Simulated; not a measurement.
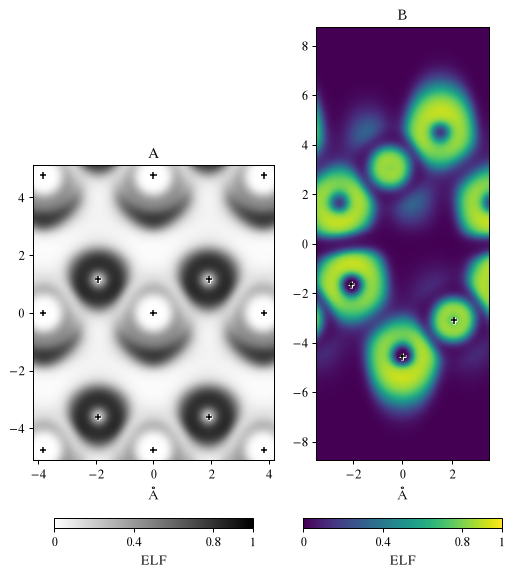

The ELF of 2 systems, each on a plane through atoms (crosses mark nuclei in the plane).

Method: DFT PBE+D3(BJ), scalar-relativistic, plane waves, PAW.

System 1: SnO, the (100) plane of the calculation cell. Space group P4/nmm; a cell that goes back to a database of computed crystals (as listed there, or changed since), not necessarily the ambient phase.

```
Sn O
1.0
     2.71312   -2.71310    0.00000
     2.71312    2.71310    0.00000
     0.00000    0.00000    9.52714
Sn O
4 4
Direct
  0.75001 0.24999 0.87162
  0.24999 0.75001 0.12838
  0.74999 0.25001 0.37162
  0.25001 0.74999 0.62838
  0.25000 0.25000 0.25000
  0.75000 0.75000 0.75000
  0.25000 0.25000 0.75000
  0.75000 0.75000 0.25000
```

System 2: HfS₂ (slab), the (110) plane of the calculation cell, a cut from vacuum to vacuum. 

```yaml
crystal:
  lattice:
    - [3.61833, 0.00000, 0.00000]
    - [-1.80917, 3.13357, 0.00000]
    - [0.00000, 0.00000, 23.32116]
  atoms:
    - { symbol: S, position: [0.66667, 0.33333, 0.19296] }
    - { symbol: Hf, position: [0.00000, 0.00000, 0.25536] }
    - { symbol: S, position: [0.33333, 0.66667, 0.31776] }
    - { symbol: S, position: [0.33333, 0.83333, 0.45884] }
    - { symbol: Hf, position: [0.66667, 0.50000, 0.52124] }
    - { symbol: S, position: [0.00000, 0.16667, 0.58364] }
```

### Which map belongs to which system?

Panel A is system 1, SnO: the plane holds Sn and O. Sn–O (2.24 Å): the ELF peaks at about 0.85 in the valence shell of O, 0.6 Å from its nucleus, and is about 0.20 at the midpoint: no localised pair shows between them. Panel B is system 2, HfS₂: the plane holds S and Hf. Hf–S (2.55 Å): the ELF peaks at about 0.85 in the valence shell of S, 0.8 Å from its nucleus, and is about 0.40 at the midpoint.

Wall times: PBE+D3(BJ) single point (6 atoms), 27 s on one thread; PBE+D3(BJ) cell relaxation (8 atoms), 96 s on 2 threads. They ran on Intel Xeon 6975P-C (Granite Rapids). Launch command of the longer: `dft run input.yaml --threads 2 --pin off --max-ram 6144MiB --backend cpu --events-out ev --progress --plain --runs-dir out`. This isn't a like-for-like benchmark. The hosts were shared with other jobs. The program was a development build.
